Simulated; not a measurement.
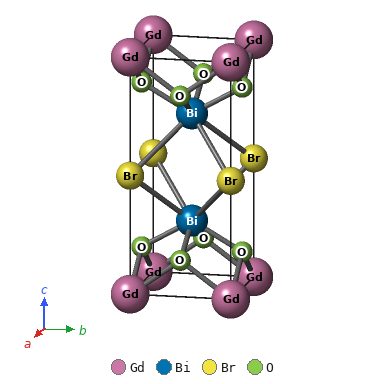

System: GdBi₂BrO₄, space group P4/mmm (No. 123). The picture shows the cell.

The given structure:
```
CELL_PARAMETERS angstrom
3.89580 0.00000 0.00000
0.00000 3.89580 0.00000
0.00000 0.00000 9.17200
ATOMIC_POSITIONS crystal
Gd 0.00000 0.00000 0.00000
Bi 0.50000 0.50000 0.72650
Bi 0.50000 0.50000 0.27350
Br 0.00000 0.00000 0.50000
O 0.50000 0.00000 0.84700
O 0.00000 0.50000 0.84700
O 0.50000 0.00000 0.15300
O 0.00000 0.50000 0.15300
```

One of the inputs:
```
crystal:
  lattice:
    - [3.895799934, 0.0, 0.0]
    - [0.0, 3.895799934, 0.0]
    - [0.0, 0.0, 9.1719998446]
  atoms:
    - { symbol: Gd, position: [0.0, 0.0, 0.0] }
    - { symbol: Bi, position: [0.5, 0.5, 0.7265] }
    - { symbol: Bi, position: [0.5, 0.5, 0.2735] }
    - { symbol: Br, position: [0.0, 0.0, 0.5] }
    - { symbol: O, position: [0.5, 0.0, 0.847] }
    - { symbol: O, position: [0.0, 0.5, 0.847] }
    - { symbol: O, position: [0.5, 0.0, 0.153] }
    - { symbol: O, position: [0.0, 0.5, 0.153] }
basis:
  ecutwfc: 420
  ecutrho_ratio: 4
kpoints:
  mp_grid: { grid: [6, 6, 4] }
hamiltonian:
  xc: pbesol
  hubbard: { sites: [{ species: Gd, l: f, u_eff: 4.0 }] }
scf:
  occupations: { method: gaussian, width: 0.05 }
output:
  forces: true
  stress: true
  eigenvalues: true
  populations: true
  hubbard: { sites: [{ species: Gd, l: f }] }
```

Command:
```bash
dft run input.yaml --threads 8 --pin off --max-ram 15360MiB --backend cpu --events-out ev --progress --plain --runs-dir out
```

Computed with an electronic-structure code: plane-wave density functional theory, PAW datasets, Gaussian smearing 0.05 eV: magnetic starts at the geometry given; energies counted from the first row's state on a like mesh; signs (u up, d down) over the magnetic atoms in order. Level: PBEsol+U, collinear spin, no spin-orbit coupling. Hubbard U_eff: Gd 4 eV.

```csv
setting,value
PAW set,soft_2
wave cutoff,420 eV
k mesh of first row,6×6×4
```

Key: 1 = ferromagnetic (signs u); 2 = no spin polarisation; 3 = small parallel starting moments (signs u).

What does the calculation give for the energy relative to the first start of each magnetic start?

Among these starts the lowest are no. 1 and no. 3, which are equal within what the calculation resolves; no. 2 is 1214 meV/atom higher.

```csv
magnetic start,energy relative to the first start (meV/atom),largest moment (μB),pressure (GPa),gap on the k mesh (eV)
no. 1,0,6.871,-0.78,1.124
no. 2,1214,0.000,-1.70,0.000
no. 3,0,6.871,-0.78,1.124
```

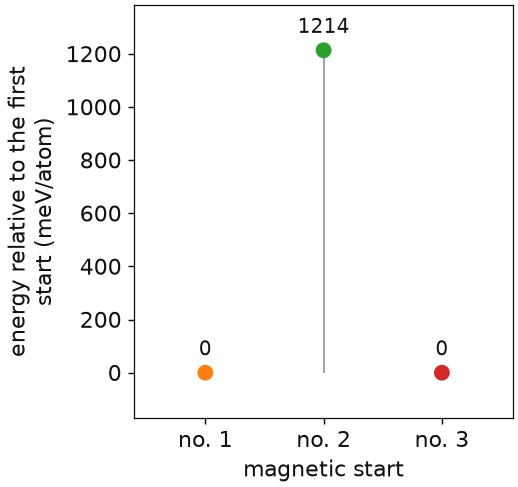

Run times: 3 of the runs behind this (PBEsol+U single point; inputs of 8 atoms) took 6.2 to 12 s of wall time each, on 8 threads of Intel Xeon at 2.7 GHz. The hosts were shared, so the times are rough. The program was a development build.
